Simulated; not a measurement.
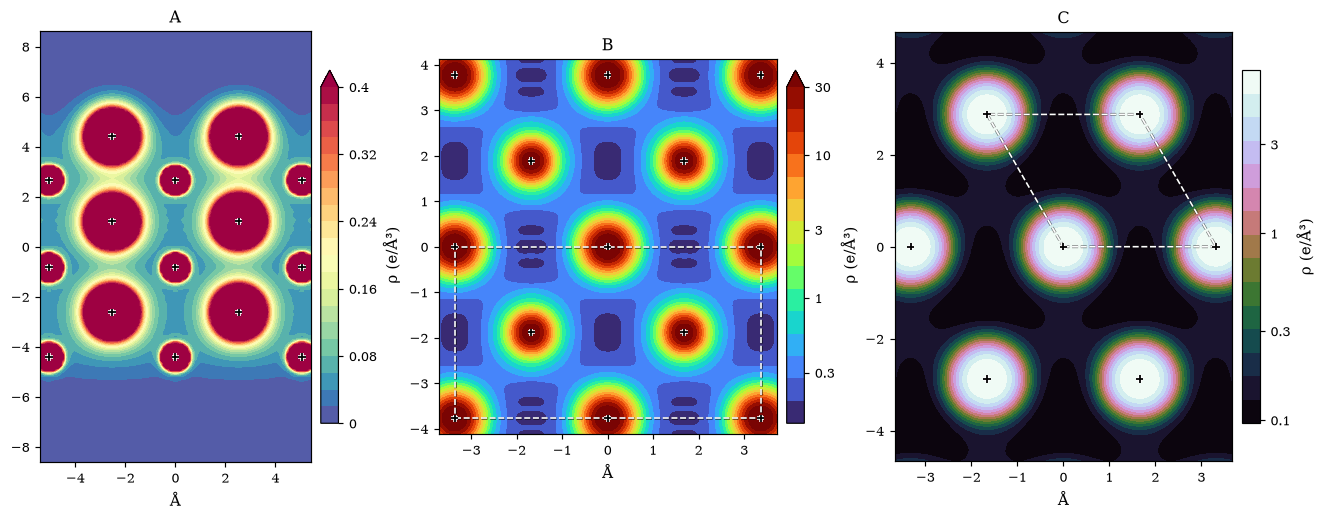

The valence electron density of 3 systems, each on a plane through atoms (crosses mark nuclei in the plane).

Theory: DFT PBE, scalar-relativistic, plane waves, PAW.

System 1: Sc, the (001) plane of the conventional cell. Space group P6₃/mmc.

System 2: Ga3Ni5, the (010) plane of the conventional cell. Space group Cmmm; not relaxed (largest force 0.6 eV/Å); computed without spin polarisation.

System 3: LiPb (slab), the (110) plane of the calculation cell, a cut from vacuum to vacuum. Relaxed with some atoms or directions held in place (force components of up to 0.3 eV/Å remain); computed without spin polarisation.

```xyz
6
Lattice="3.5761 0.0000 0.0000 0.0000 3.5761 0.0000 0.0000 0.0000 25.9403" Properties=species:S:1:pos:R:3 pbc="T T T"
Li    1.7881    1.7881    8.4999
Pb    0.0000    0.0000   10.2879
Li    1.7881    1.7881   12.0760
Pb    0.0000    0.0000   13.9173
Li    1.7881    1.7881   15.5621
Pb    0.0000    0.0000   17.3152
```

Question: Which map belongs to which system?

Answer: Panel A is system 3, LiPb: the plane holds Li and Pb. Li–Pb (3.02 Å): ρ at the midpoint is about 0.15 e/Å³. Panel B is system 2, Ga3Ni5: the plane holds Ga and Ni. Panel C is system 1, Sc: the plane holds Sc. Sc–Sc (3.32 Å): the density is about 0.11 e/Å³ at the midpoint.

Wall times: PBE cell relaxation (2 atoms), 16 s on one thread of Intel Xeon 6975P-C (Granite Rapids); PBE relaxation (6 atoms), 44 s on one thread (processor not recorded); PBE single point (8 atoms), 1.9 min on 2 threads of AMD EPYC 7571. The times give a sense of scale, and aren't a controlled comparison. Some hosts were shared, and the program was a development build.
